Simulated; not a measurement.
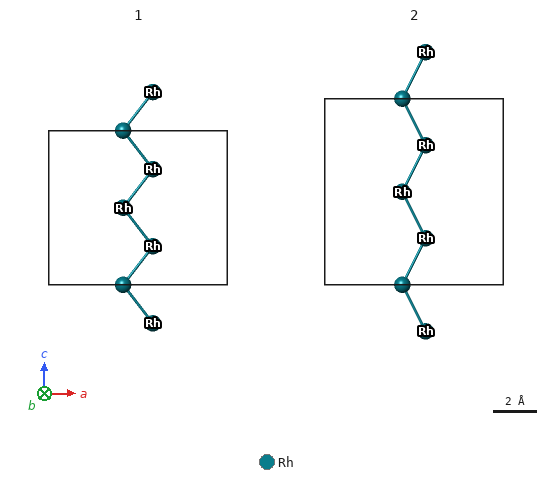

Two geometries of a wire of composition Rh, drawn at one scale. One is the start of a relaxation, the other its converged end. Style: ball-and-stick. Shown: the 2 repeat of the cell, with the vacuum cut short, along the b axis.

All numbers below come from DFT PBE, scalar-relativistic, plane waves, PAW. Settings: plane-wave cutoff 420 eV; k-point mesh 1 × 1 × 15; occupations gaussian; smearing width 0.05 eV; collinear spin; cell relaxed at fixed a, b, alpha, beta, gamma; force threshold 0.01 eV/Å; at most 45 steps.

### Which geometry has the lower energy?

Structure 1 is the relaxed one. Case: zigzag chain of atoms. Over 7 accepted moves (9 points after the start) the energy falls by 0.445 eV per cell of the calculation. The largest force component goes from 0.39 to 0.0013 eV/Å. The line search rejected the trial step at point 6 of the run, counted from 0. The SCF was repeated once at an unchanged geometry on a basis and grid sized afresh for the cell, which shifted the energy by 3.8 meV per cell of the calculation at most. The largest moves relative to the structure's centre, 0.15 Å, are those of Rh atoms. Along the periodic axis the drawn cell goes c 8.775 → 7.269 Å (−17.2 %). Among the contacts that change: Rh–Rh 2.453 → 2.294 Å. Bond angles that change, for instance: Rh–Rh–Rh 126.9° → 104.7°. Cost: 49 s on 2 threads of AMD EPYC 7R13 Processor (Zen 3), with other jobs on the host, peak memory 0.69 GiB.

Limits of the set-up: the k-point mesh may be coarse for a cell with partly filled bands.
